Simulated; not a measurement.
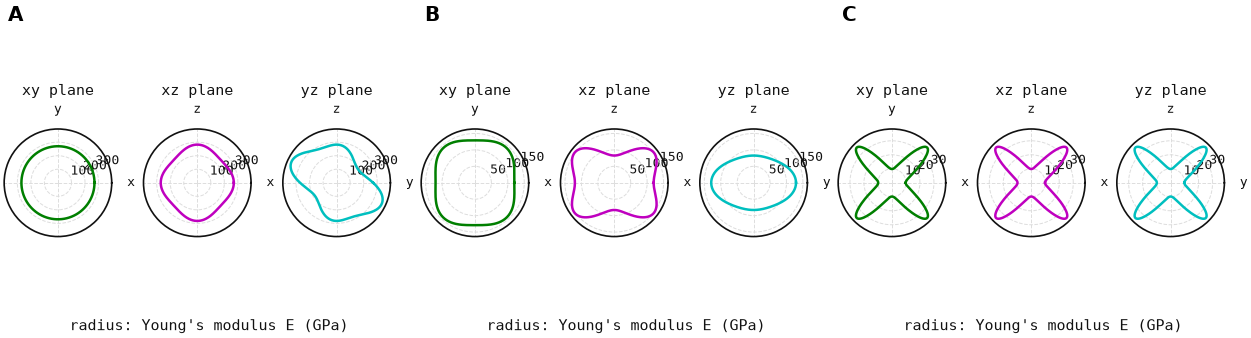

Each panel shows the Young's modulus as a function of direction in the xy, xz and yz planes for one of these solids: AlCu₃, Fm-3m (No. 225), 12.0 Å³/atom, ions relaxed; Cu₃Sn, Pmmn (No. 59), 13.8 Å³/atom, ions relaxed; Ti₂O, P-3m1 (No. 164), 11.9 Å³/atom, ions relaxed.

Method: elastic stress-strain coefficients at zero temperature from small strains of the given cell, Voigt order xx yy zz yz xz xy, Cartesian axes of the cell vectors; plane waves with PAW datasets, Γ-centred k mesh. Level: PBEsol, no spin polarisation.

### Match the panels to the solids.

A is Ti₂O (E along x, y, z: 270, 270, 282 GPa); B is Cu₃Sn (E along x, y, z: 120, 129, 82.8 GPa); C is AlCu₃ (E along x, y, z: 9.83, 9.83, 9.83 GPa).

For AlCu₃, limits of the calculation: metal sensitive to the k mesh.

For Cu₃Sn, limits of the calculation: metal sensitive to the k mesh.

For Ti₂O, limits of the calculation: metal sensitive to the k mesh; no spin polarisation, a magnetic state may lie lower.

Cost: 3 timed runs behind this (PBEsol elastic-constant; inputs of 3 to 8 atoms) needed 2.1 to 24 min of wall time each, on 1 to 4 threads of AMD EPYC 7R43 (Zen 3) or Intel Xeon 6975P-C (Granite Rapids). The hosts were shared, and the program was a development build.
